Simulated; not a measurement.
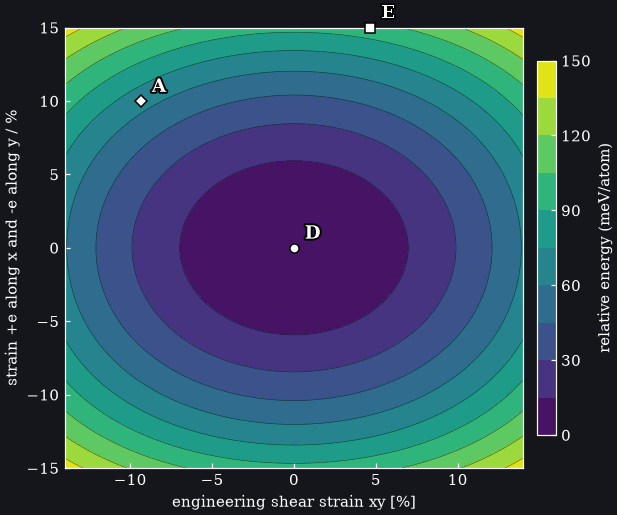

Cu (Fm-3m, No. 225; 1 atom in the cell). The energy is mapped over two homogeneous strains (x, y and z along the cube axes). The first coordinate is: engineering shear strain xy; the second: strain +e along x and -e along y. Nothing is relaxed (symmetry fixes all fractional coordinates). The scan uses a 7 × 7 grid; 16 points were computed and 33 follow by symmetry. Points are written as (first, second). Energies are in meV/atom, from the lowest grid point. Theory: DFT PBE, scalar-relativistic, plane waves, PAW. Settings: cutoff 520 eV, k-mesh 20×20×20, gaussian smearing 0.15 eV, no spin polarisation.

In the figure: filled contours, lettered points. Between grid points the surface is interpolated.

### Is A the lowest point of the computed grid?

No. A lies 66 meV/atom above the lowest grid point, which is at (0.0 %, 0 %).

### Which space group has the cell at each letter?

A: C2/m; D: Fm-3m; E: C2/m.

PAW datasets: the set soft_1.

Run time: the run behind this needed 11 min of wall time on one thread of Arm Neoverse N1. Command: `dft run input.yaml --threads 1 --pin off --max-ram 2048MiB --backend cpu --events-out ev --progress --plain --runs-dir out`. The host was shared, so the time is rough. The program was a development build.
